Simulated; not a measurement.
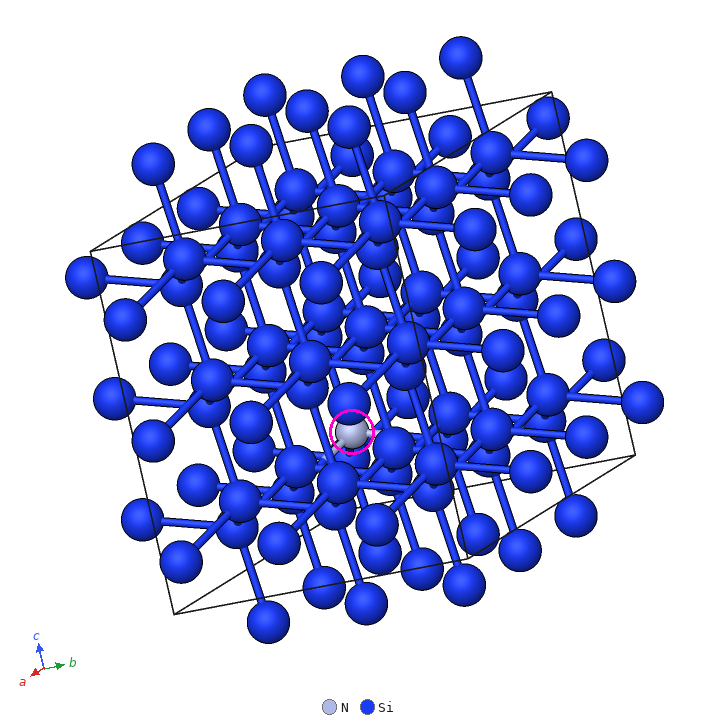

Drawn in the ball-and-stick manner and seen slightly off an axis. One simulation cell is framed, with atoms on its boundary repeated. Bonds that leave the box are completed with the atoms at their other ends.

The composition is Si$_{53}$N.

Q: How do the bonded atoms link up through the crystal?

A: The bonds build a three-dimensional framework.

Q: Describe the circled atom and its bonds.

A: It is the only nitrogen atom in the cell, bonded to four Si in a tetrahedral arrangement.

Q: State the coordination numbers.

A: The bond counts per atom are Si 4.

The structure was taken from a structure as deposited in the Crystallography Open Database, repeated into a supercell with a point defect put in. Earlier steps of the study may have refined or changed the cell and positions. It was run through an electronic-structure code as a DFT input.

At this level of theory the cell isn't at rest (force components up to 1.1 eV/Å), so its distances can differ from those at equilibrium, the more so the softer the solid.

Time and hardware: the run behind this (54 atoms in its input) needed 54 s (wall time) on one thread of Arm Neoverse V2, with a peak memory of 1.6 GiB. The host was shared, and the program was a development build.
